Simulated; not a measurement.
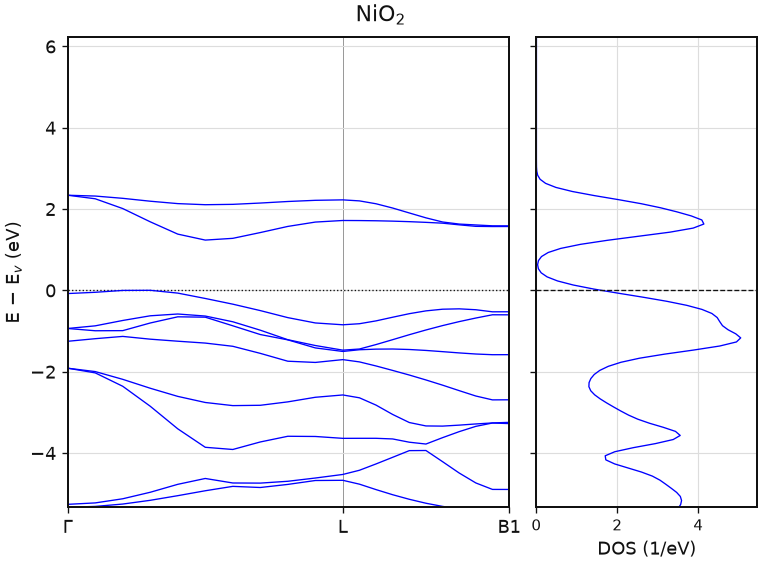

Band structure and density of states. Energies are counted from the top of the valence band. The DOS curve is built from the levels of the k mesh with Gaussians 0.55 eV wide, which also blur the band edges; ripples of that width can come from the mesh.

Structure: NiO$_{2}$, space group R-3m, 3 atoms in the primitive cell; a = 2.804 Å, c = 20.923 Å (hexagonal axes).

Method: LDA, all-electron LAPW, collinear spin, ferromagnetic start that ends with little or no moment, no spin-orbit coupling, 11×11×11 k mesh, Fermi-Dirac smearing of 0.05 eV.

Question: Is there a gap? Give its size, its kind and where the band edges lie.

Answer: A semiconductor. The gap along this path is 1.23 eV and indirect, from the valence-band top between Γ and L to the conduction-band bottom between Γ and L; the smallest direct gap is 1.44 eV, between Γ and L. At Γ the top valence band lies only 0.08 eV lower.

Question: What are the direct gaps at L, B1 and Γ?

Answer: The direct gaps are 2.56 eV at L, 2.10 eV at B1 and 2.42 eV at Γ.

LDA, GGA and most meta-GGA functionals understate gaps. The cell is at −8 GPa in this functional. The cell comes from a database of computed structures, and whether it is the stable form of this composition wasn't checked. In reduced coordinates of the cell that was run, L is (0.5, 0, 0) and B1 is (0.5, 0.176, −0.176).

Run time: the LDA band structure behind this (3 atoms in its input) took 42 s of wall time on 4 threads of Arm Neoverse V2, with a peak memory of 1.2 GiB. Launch command: `dft run input.yaml --threads 4 --pin off --max-ram 12288MiB --backend cpu --events-out ev --progress --plain --runs-dir out`. The host was shared, and the program was a development build.
